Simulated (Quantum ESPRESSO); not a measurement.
# Energy of NiSb along an even scaling of the cell

System: NiSb (P6₃/mmc, 4 atoms in the cell).
Method: Kohn-Sham DFT of a periodic cell, PBE, PseudoDojo 0.4.1 SR PBE standard, spin-polarised (Quantum ESPRESSO 7.5).

The 7 runs differ only in the geometry, by an even scaling of the cell at fixed fractional positions. The structure derives from an entry of the Crystallography Open Database.

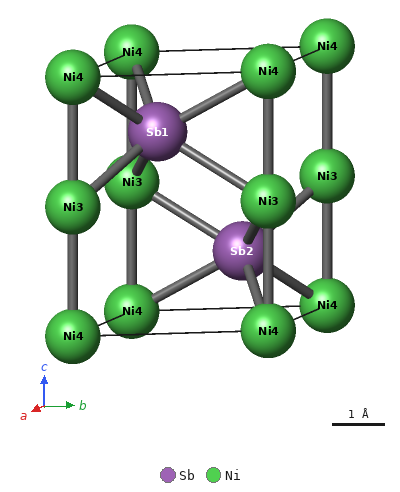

Figure 1. The structure of run 4 (ball-and-stick view of the cell of the calculation, seen slightly off an axis; atoms are numbered from 1 in the order of the input).

## Input of run 4
```
&CONTROL
  calculation = 'scf'
  prefix = 'pwscf'
  outdir = './tmp'
  pseudo_dir = './pseudo'
  tprnfor = .true.
  tstress = .true.
  disk_io = 'nowf'
/
&SYSTEM
  ibrav = 0
  nat = 4
  ntyp = 2
  ecutwfc = 98
  nbnd = 47
  occupations = 'smearing'
  smearing = 'fd'
  degauss = 0.00367493
  nspin = 2
  starting_magnetization(1) = 0
  starting_magnetization(2) = 0.0556
/
&ELECTRONS
  conv_thr = 8d-10
  electron_maxstep = 120
  mixing_beta = 0.3
/
ATOMIC_SPECIES
Sb   121.7600 Sb.upf
Ni    58.6934 Ni.upf
CELL_PARAMETERS angstrom
   3.9280000000    0.0000000000    0.0000000000
  -1.9640000000    3.4017477861    0.0000000000
   0.0000000000    0.0000000000    5.1200000000
ATOMIC_POSITIONS crystal
Sb     0.6666666667    0.3333333333    0.7500000000
Sb     0.3333333333    0.6666666667    0.2500000000
Ni     0.0000000000    0.0000000000    0.5000000000
Ni     0.0000000000    0.0000000000    0.0000000000
K_POINTS automatic
4 4 3 0 0 0
```

Command:
```bash
OMP_NUM_THREADS=1 pw.x -in pw.in > pw.out
```

Run 2 differs from it as follows:
```diff
-   3.9280000000    0.0000000000    0.0000000000
-  -1.9640000000    3.4017477861    0.0000000000
-   0.0000000000    0.0000000000    5.1200000000
+   3.8749124112    0.0000000000    0.0000000000
+  -1.9374562056    3.3557725856    0.0000000000
+   0.0000000000    0.0000000000    5.0508023282
```

## Results, with one run withheld

```tsv
run	volume per atom (Å³)	free energy per atom, from the lowest run given (meV)	pressure (GPa)
1	16.077	61.73	13.61
2	16.419	?	?
3	16.761	18.57	6.85
4	17.103	6.98	4.05
5	17.446	1.01	1.57
6	17.788	0.00	−0.61
7	18.130	3.38	−2.55
```

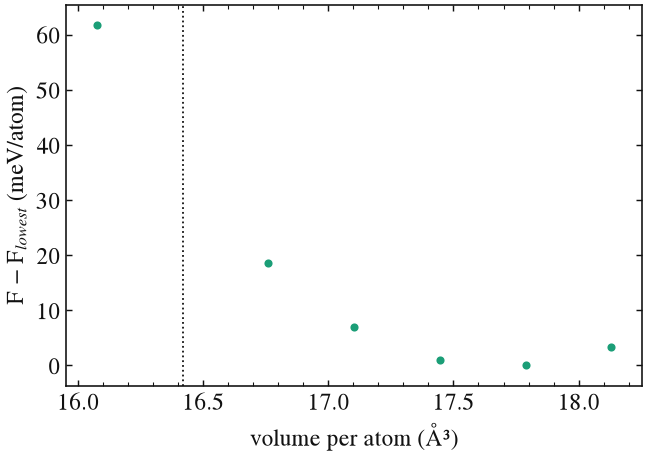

Figure 2. Free energy per atom of the runs given; the dotted line marks run 2.

What should run 2 give?

A cubic polynomial in V^(−2/3) (the Birch–Murnaghan form), fitted to the 6 runs given, misses them by at most 0.01 meV per atom. With x = V^(−2/3) − 0.15011 Å⁻², it reads F = 4.8661 + 3610.4 x + 6.5507e+05 x² + 3.2475e+06 x³ (meV per atom). At run 2 it gives 36.54 meV per atom, and the run itself gives 36.55. The slope of the fit gives a pressure −dF/dV of 10.04 GPa there, and the run prints 10.03 GPa. The fit has its minimum at 17.690 Å³ per atom, where V d²F/dV² gives 110 GPa. Cell shape and fractional positions are held, so this is the stiffness under even scaling; the relaxed bulk modulus wasn't computed.

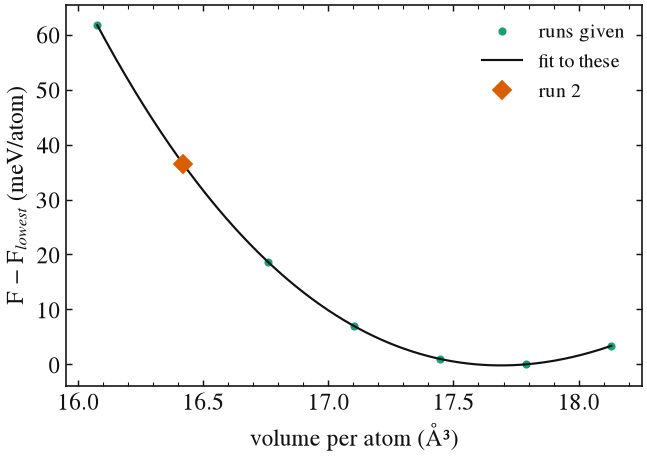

Figure 3. The fit and the withheld run.

## Some lines of the output (run 2)
```
[...]
     total energy              =   -1035.04266275 Ry
     total energy              =   -1035.04514844 Ry
     total energy              =   -1035.04566138 Ry
     total energy              =   -1035.04543009 Ry
     total energy              =   -1035.04569661 Ry
     total energy              =   -1035.04569886 Ry
     total energy              =   -1035.04570320 Ry
     total energy              =   -1035.04570350 Ry
     total energy              =   -1035.04570353 Ry
     the Fermi energy is    16.7520 ev
!    total energy              =   -1035.04570353 Ry
     The total energy is F=E-TS. E is the sum of the following terms:
     Computing stress (Cartesian axis) and pressure
          total   stress  (Ry/bohr**3)                   (kbar)     P=      100.27
```

Notes: Points of doubt noted for this run: coarse mesh.

Time and hardware: 7 timed runs behind this (PBE single point; inputs of 4 atoms) took 1.7 to 2.1 min of wall time each (median 2.1 min), on one thread of Arm Neoverse V1. The hosts were shared with other jobs.
